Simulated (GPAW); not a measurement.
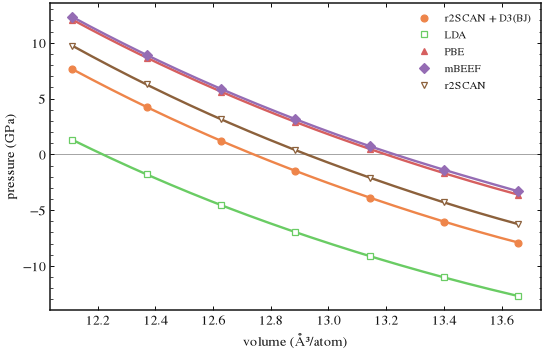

Pressure against volume, with one curve for each functional, for Cu₂O (space group Pn-3m).

Settings that differ: r2SCAN + D3(BJ): potentials GPAW-PAW-data-sets-(gpaw-data-1.2.1); LDA: potentials GPAW-PAW-data-sets-(gpaw-data-1.2.1); PBE: potentials JTH-PAW-2.0; mBEEF: potentials GPAW-PAW-data-sets-(gpaw-data-1.2.1); r2SCAN: potentials GPAW-PAW-data-sets-(gpaw-data-1.2.1).

The fitted equilibrium volumes, smallest first, are LDA 12.281, r2SCAN + D3(BJ) 12.814, r2SCAN 12.999, PBE 13.257, mBEEF 13.329 Å³/atom. The fitted bulk moduli, smallest first, are mBEEF 106.5, PBE 113.8, r2SCAN 127.1, r2SCAN + D3(BJ) 131.9, LDA 145.3 GPa. For r2SCAN + D3(BJ), the pressure falls from 7.64 GPa at volume 12.11 Å³/atom to −7.90 GPa at 13.66 Å³/atom, and changes sign near 12.74 Å³/atom. For LDA, the pressure falls from 1.31 GPa at volume 12.11 Å³/atom to −12.69 GPa at 13.66 Å³/atom, and changes sign near 12.22 Å³/atom. For PBE, the pressure falls from 12.08 GPa at volume 12.11 Å³/atom to −3.61 GPa at 13.66 Å³/atom, and changes sign near 13.20 Å³/atom.

Method: PAW DFT in plane waves, on a grid or in atomic orbitals, no spin polarisation; energies at scaled volumes of the given cell, shape and fractions fixed, counted from the fit's minimum, third-order Birch-Murnaghan fit (GPAW 26.7.0). All runs: no spin polarisation.

- k mesh: 5×5×5
- occupations: Fermi–Dirac
- smearing width: 0.05 eV
- wave cutoff: 800 eV

Caveats: the fit and the printed pressures may not fully agree, or the minimum may lie near the end of the range (r2SCAN + D3(BJ), mBEEF, r2SCAN); outside data set cut short (PBE).

Wall times with 6 atoms in the input: LDA equation of state, 2.5 min; PBE equation of state, 5.4 min; r2SCAN equation of state, 7.2 min; r2SCAN+D3(BJ) equation of state, 12 min; mBEEF equation of state, 12 min. They ran on one thread of various Intel Xeon processors. Each time covers all that its run computed. The hosts were shared with other jobs.
